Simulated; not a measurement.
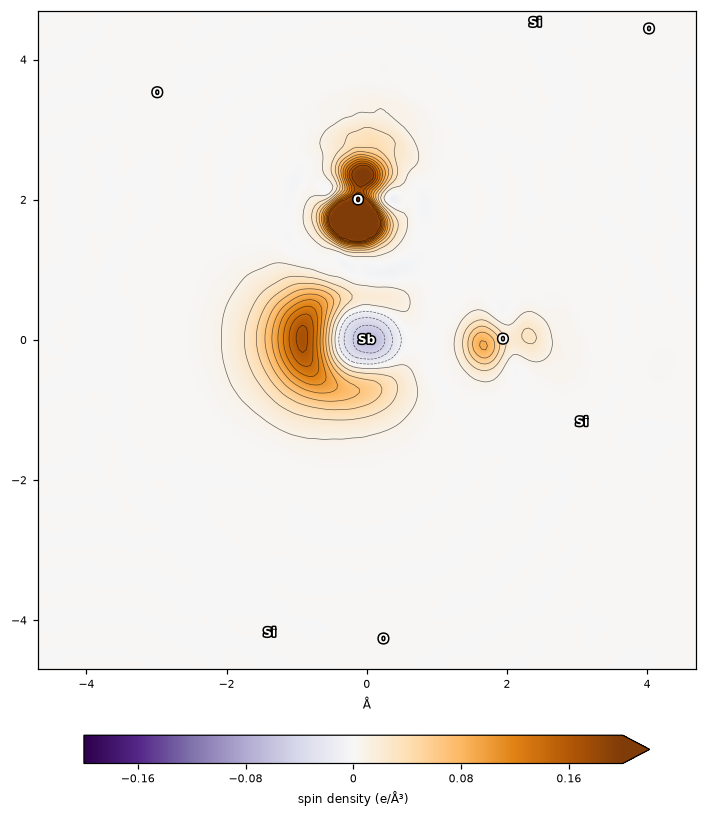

Figure 1: Sb on a silicon site in SiO2 (48-site supercell, relaxed). Spin density (up less down): a map on a plane through the defect site (centre) and two of its neighbours; periodic copies of the defect may show near the edges.

Host space group I-42d; k mesh 2×2×2, Gaussian smearing of 0.05 eV; spin-polarised. The whole host distorts in the relaxation (its database cell isn't a minimum at this level), so more than the defect changes. The Sb atom has relaxed 0.4 Å away from where it was put; distances are from its end position. Periodic copies of the defect are only 9.5 Å apart, so its states may overlap. The defect started at one place with small seeded moments; other sites and spin states weren't tried.

Method: DFT PBE, scalar-relativistic, plane waves, PAW.

In a PAW calculation such maps are meaningful between the atoms, not at the nuclei.

### What does the spin density show?

The supercell carries 1.0 μB.
The unpaired spin is localised: over 95 % of it stands above the even share that like atoms far from the site hold, and about 90 % lies on the five atoms within 2.1 Å of the site, out of 48. The largest shares are on the Sb atom at the site (30 %) and three O atoms 2.0 Å from the site (60 % together).
Shares are sums over atomic cells sized by the Bader volumes, so neighbours' cells catch the tails of the central atom's orbitals, and their own moments can be near zero or opposite.

Run times: 3.6 min (neutral defect) and 7.6 s (perfect supercell), on 4 threads of Arm Neoverse V1, with other jobs on the host.
